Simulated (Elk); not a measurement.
Program: Elk.

```
tasks
  0
  110
  115

xctype
  20

rgkmax
  8.0

gmaxvr
  16.0

lmaxapw
  10

lmaxo
  7

lmaxi
  3

nrmtscf
  2.0

nempty
  8

epspot
  1e-06

epsengy
  1e-05

maxscl
  120

hmaxvr
  6.0

lradstp
  4

swidth
  0.002

tforce
  .true.

ptnucl
  .false.

sppath
  './'

avec
  3.72517174660 -6.41654649906 0.00000000000
  3.72517174660 6.41654649906 0.00000000000
  0.00000000000 0.00000000000 12.30043850319

atoms
  1
  'Ca.in'
  2
  0.835586600000 0.164413400000 0.250000000000   0.000 0.000 0.000
  0.164413400000 0.835586600000 0.750000000000   0.000 0.000 0.000

ngridk
  9 9 5
```

Launched with:
```bash
OMP_NUM_THREADS=1 elk
```

What does the convergence history look like?

Answer. It did not converge: it stopped after 120 loops. The potential change stalls around 9 × 10⁻⁵ from about step 11 on.

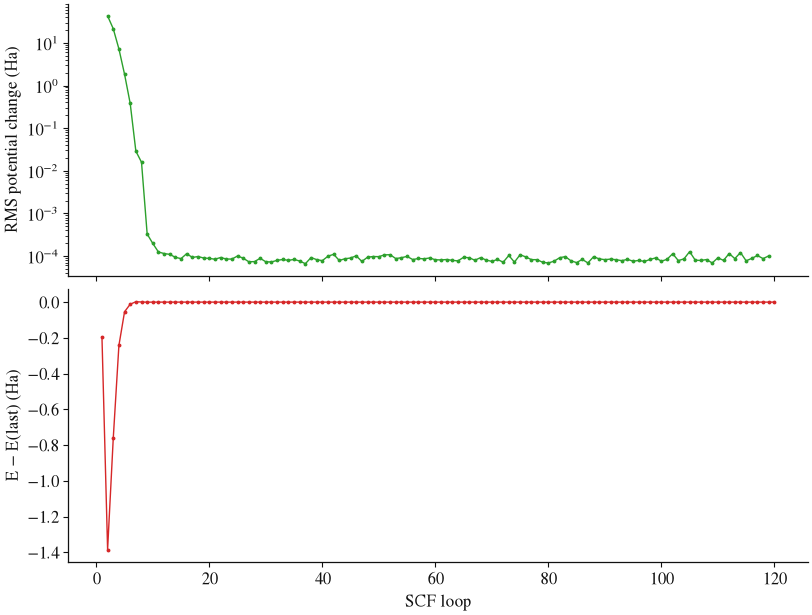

SCF loops of a calculation: RMS potential change, total energy less its last value. The target for the potential change is 10⁻⁶ Ha, and the program also tests an averaged energy change.

Time and hardware: the Elk run behind this (2 atoms in its input) lasted 8.8 min of wall time on one thread (processor not recorded).
